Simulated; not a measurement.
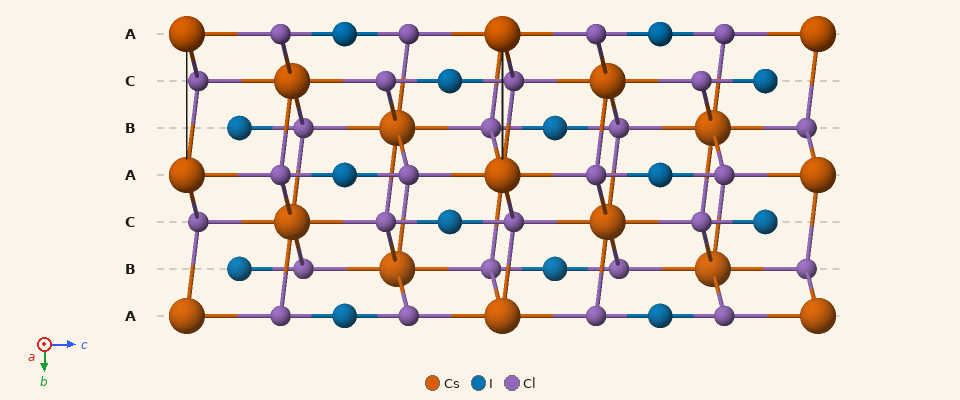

The picture looks along a close-packed row of the hexagonal mesh; c points to the right. The dashed lines mark the three columns A (0, 0), B (1/3, 2/3) and C (2/3, 1/3). The sequence starts with the first layer at or above the cell's origin.

The compound is CsICl₂, taken as the geometry relaxed with the program, DFT, PBE, all-electron LAPW, scalar-relativistic.

List the layers of one repeat.

Answer. Cs(A) – Cl(C) – I(B) – Cl(A) – Cs(C) – Cl(B) – I(A) – Cl(C) – Cs(B) – Cl(A) – I(C) – Cl(B) (twelve layers in 12.68 Å).

Heights of the layers:

```tsv
layer	atoms (column)	height (Å)	to next (Å)
1	Cs(A)	0.00	0.46
2	Cl(C)	0.46	1.65
3	I(B)	2.11	1.65
4	Cl(A)	3.77	0.46
5	Cs(C)	4.23	0.46
6	Cl(B)	4.69	1.65
7	I(A)	6.34	1.65
8	Cl(C)	7.99	0.46
9	Cs(B)	8.45	0.46
10	Cl(A)	8.91	1.65
11	I(C)	10.57	1.65
12	Cl(B)	12.22	0.46
```

The run behind this (4 atoms in its input) took 43 s of wall time on one thread (processor not recorded). Command: `dft run input.yaml --threads 1 --pin off --max-ram 3072MiB --backend cpu --events-out ev --progress --plain --runs-dir out`. The program was a development build.
